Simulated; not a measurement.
System: CaC₂, space group I4/mmm (No. 139).

Starting cell:
```yaml
crystal:
  lattice:
    - [-1.93430, 1.93430, 3.20211]
    - [1.93430, -1.93430, 3.20211]
    - [1.93430, 1.93430, -3.20211]
  atoms:
    - { symbol: Ca, position: [0.00000, 0.00000, 0.00000] }
    - { symbol: C, position: [0.59789, 0.59789, 0.00000] }
    - { symbol: C, position: [0.40211, 0.40211, 0.00000] }
```

Computed with an electronic-structure code: volume and cell lengths of one structure relaxed by several density functionals; plane waves with PAW datasets, Γ-centred k mesh. All runs: no spin polarisation.

occupations Gaussian; smearing width 0.02 eV.

The space group named is that of the starting cell.

What does the calculation give for the volume by functional? The cases: PBE+D3(BJ); PBEsol; PBE.

PBEsol gives 15.415 Å³/atom, PBE+D3(BJ) 15.593 Å³/atom and PBE 16.116 Å³/atom.

```csv
functional,volume (Å³/atom),gap on the k mesh (eV)
PBE+D3(BJ),15.593,1.229
PBEsol,15.415,1.054
PBE,16.116,1.363
```

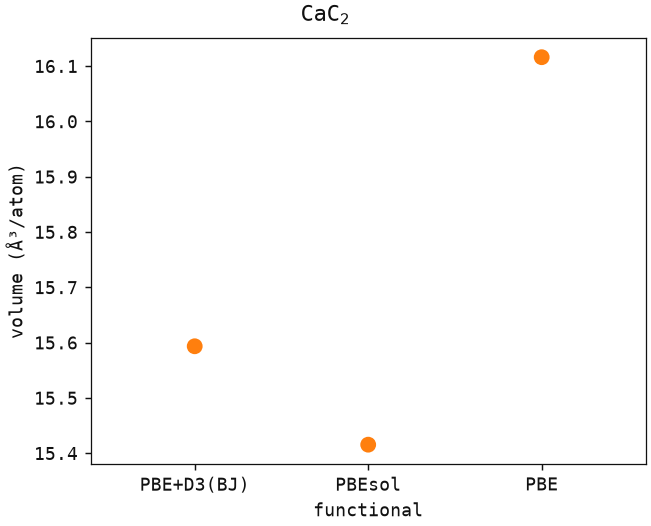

Wall-clock times with 3 atoms in the input, where recorded: PBE cell relaxation, 23 s; PBEsol cell relaxation, 33 s; PBE+D3(BJ) cell relaxation, 35 s. They ran on one thread of Arm Neoverse V1. This isn't a like-for-like benchmark. The hosts were shared, and the program was a development build.
